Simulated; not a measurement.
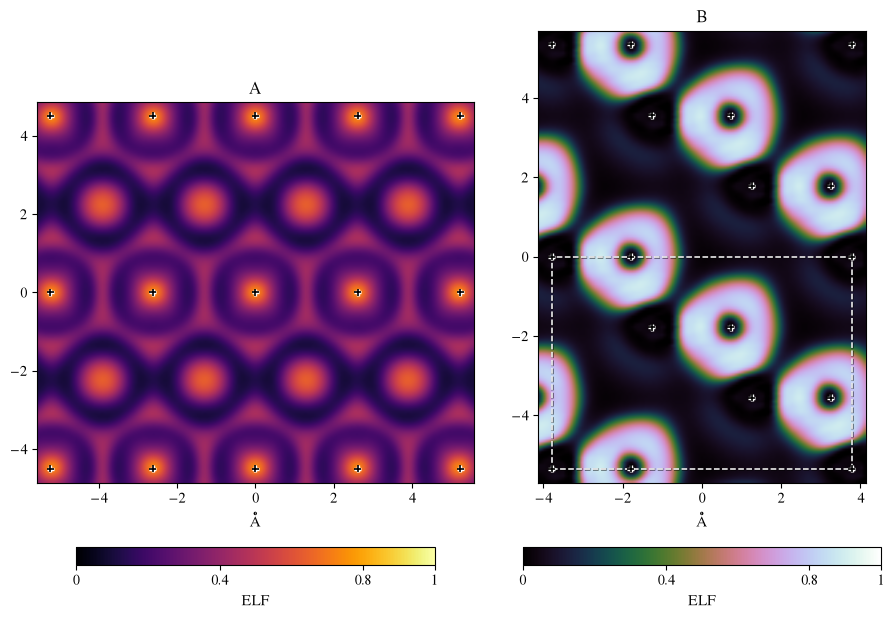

The electron localisation function of 2 systems, each on a plane through atoms (crosses mark nuclei in the plane).

Level of theory: DFT r2SCAN, scalar-relativistic, plane waves, PAW.

System 1: AlN, the (110) plane of the conventional cell. Space group R3m; a structure from a database of computed crystals, not necessarily the ambient phase; changed on purpose from its base cell (all Al atoms moved +0.100 Å, as atom 1 along Cartesian [1 1 1]); not relaxed (largest force 1.2 eV/Å).

```
Al N
1.0
     2.18399    0.00000   -2.18399
     0.00000   -2.18399    2.18399
    -4.36799   -4.36799   -4.36799
Al N
3 3
Direct
  0.00000 0.00000 0.98678
  0.33333 0.66667 0.65345
  0.66667 0.33333 0.32012
  0.33333 0.66667 0.91667
  0.66667 0.33333 0.58333
  0.00000 0.00000 0.25000
```

System 2: Hf2Ni, the (110) plane of the conventional cell. Space group I4/mcm; computed without spin polarisation.

```
CELL_PARAMETERS angstrom
6.37457 0.00000 0.00000
0.00000 6.37457 0.00000
0.00000 0.00000 5.23350
ATOMIC_POSITIONS crystal
Hf 0.16516 0.66516 0.00000
Hf 0.66516 0.16516 0.50000
Hf 0.33484 0.16516 0.00000
Hf 0.83484 0.66516 0.50000
Hf 0.83484 0.33484 0.00000
Hf 0.33484 0.83484 0.50000
Hf 0.16516 0.33484 0.50000
Hf 0.66516 0.83484 0.00000
Ni 0.00000 0.00000 0.25000
Ni 0.50000 0.50000 0.75000
Ni 0.00000 0.00000 0.75000
Ni 0.50000 0.50000 0.25000
```

Q: Match each panel to its system.

A: Panel A is system 2, Hf2Ni: the plane holds Ni. Ni–Ni (2.62 Å): the ELF is about 0.40 at the midpoint. Panel B is system 1, AlN: the plane holds Al and N. Al–N (1.86 Å): the ELF peaks at about 0.90 in the valence shell of N, 0.8 Å from its nucleus, and is about 0.85 at the midpoint.

Wall-clock times: r2SCAN single point (2 atoms), 6.2 s on one thread of Arm Neoverse V1; r2SCAN cell relaxation (6 atoms), 8.8 min on one thread of Arm Neoverse V2. Launch command: `dft run input.yaml --threads 1 --pin off --max-ram 2560MiB --backend cpu --events-out ev --progress --plain --runs-dir out`. Each time covers all that its run computed. The hosts were shared, and the program was a development build.
